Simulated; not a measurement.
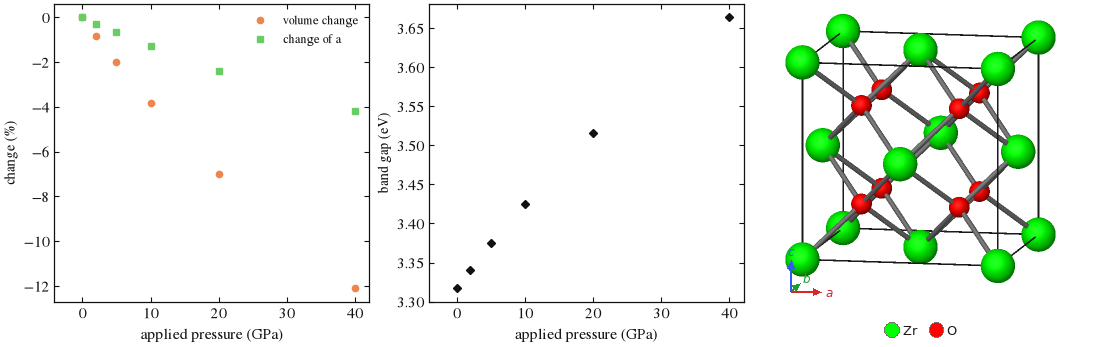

The plot gives the computed volume change, band gap and change of a against applied pressure for ZrO₂, space group Fm-3m (No. 225). The conventional cell is drawn beside the plot.

Starting cell:
```cif
data_structure
_symmetry_space_group_name_H-M 'P 1'
_symmetry_Int_Tables_number 1
_cell_length_a 3.6174
_cell_length_b 3.6174
_cell_length_c 3.6174
_cell_angle_alpha 60.000
_cell_angle_beta 60.000
_cell_angle_gamma 60.000
_cell_volume 33.47
loop_
_atom_site_label
_atom_site_type_symbol
_atom_site_fract_x
_atom_site_fract_y
_atom_site_fract_z
_atom_site_occupancy
Zr1 Zr 0.00000 0.00000 0.00000 1
O1 O 0.25000 0.25000 0.25000 1
O2 O 0.75000 0.75000 0.75000 1
```

Calculation: volume, enthalpy and cell of a crystal along a series of hydrostatic pressures at zero temperature, keeping its symmetry; changes are against the given cell; the k mesh follows the cell and the gap; plane waves with PAW datasets, Γ-centred k mesh. Level: PBE, no spin polarisation.

- wave cutoff: 420 eV
- occupations: Gaussian
- k mesh at zero pressure: 8×8×8
- smearing width at zero pressure: 0.02 eV

The change of b equals the change of a; the change of c equals the change of a.

The point at applied pressure −2 GPa is left out of the plot. What does the calculation give there?

```json
{"applied pressure (GPa)": "-2", "volume change (%)": "0.87", "band gap (eV)": "3.293", "change of a (%)": "0.29"}
```

Time and hardware: 7 timed runs behind this (inputs of 3 atoms) took 1.9 to 6.8 s of wall time each (median 2.9 s), on 1 to 4 threads of Arm Neoverse V2 or Intel Xeon Platinum 8488C (Sapphire Rapids). For example: PBE cell relaxation, 1.9 s on 4 threads. Launch command of the longest: `dft run input.yaml --threads 1 --pin off --max-ram 2560MiB --backend cpu --events-out ev --progress --plain --runs-dir out`. The hosts were shared with other jobs. The program was a development build.
